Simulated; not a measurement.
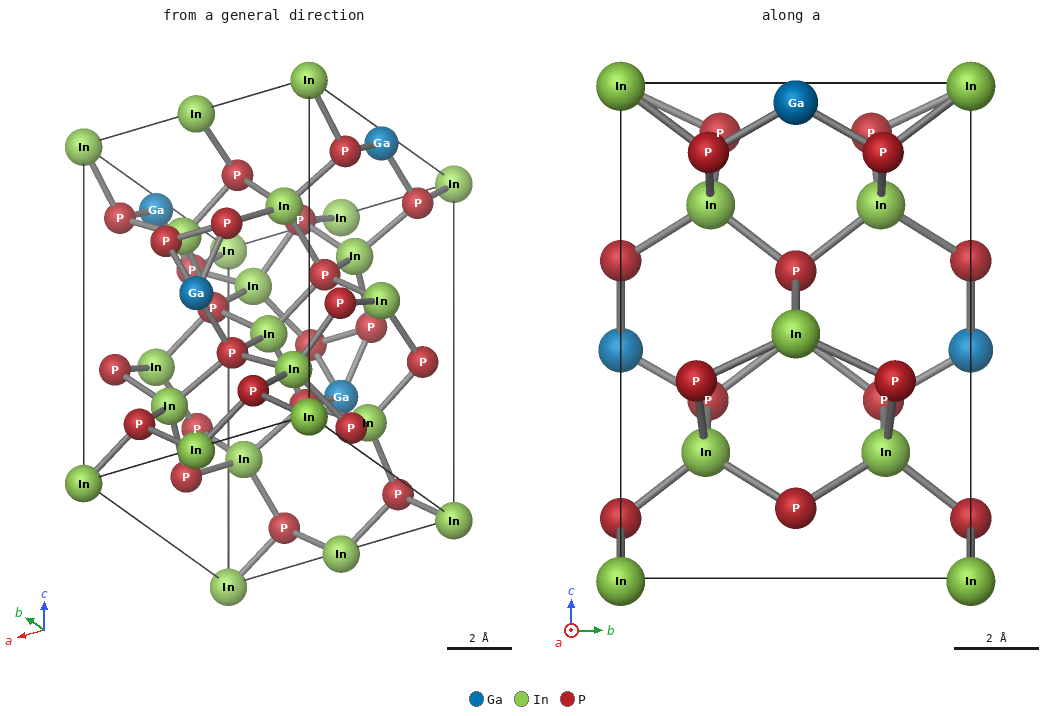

Shown here is a ball-and-stick view of the crystal, taken from a general direction and along the a axis. The wireframe shows the conventional unit cell.

Cell constants: a = 8.428 Å, b = 8.428 Å, c = 11.920 Å, α = 90.00°, β = 90.00°, γ = 90.00°.

The composition is In₆GaP₈.

> What lattice type does the structure have?

Body-centred orthorhombic.

> What lies around In?

Each In has four P in a distorted tetrahedral arrangement at about 2.6 to 2.7 Å.

> Is the bonded network molecular, chain-like, layered or three-dimensional?

The bonds build a three-dimensional framework.

The structure comes from a structure listed in the Materials Project, repeated into a supercell with a point defect put in. The atoms were relaxed in a fixed cell with DFT PBE, scalar-relativistic, plane waves, PAW.

Timing: a run of the PBE relaxation behind this (15 atoms in its input) took 81 s of wall time on 4 threads of Intel Xeon 6975P-C (Granite Rapids), with a peak memory of 1.2 GiB. The host was shared, so the time is rough. The program was a development build.
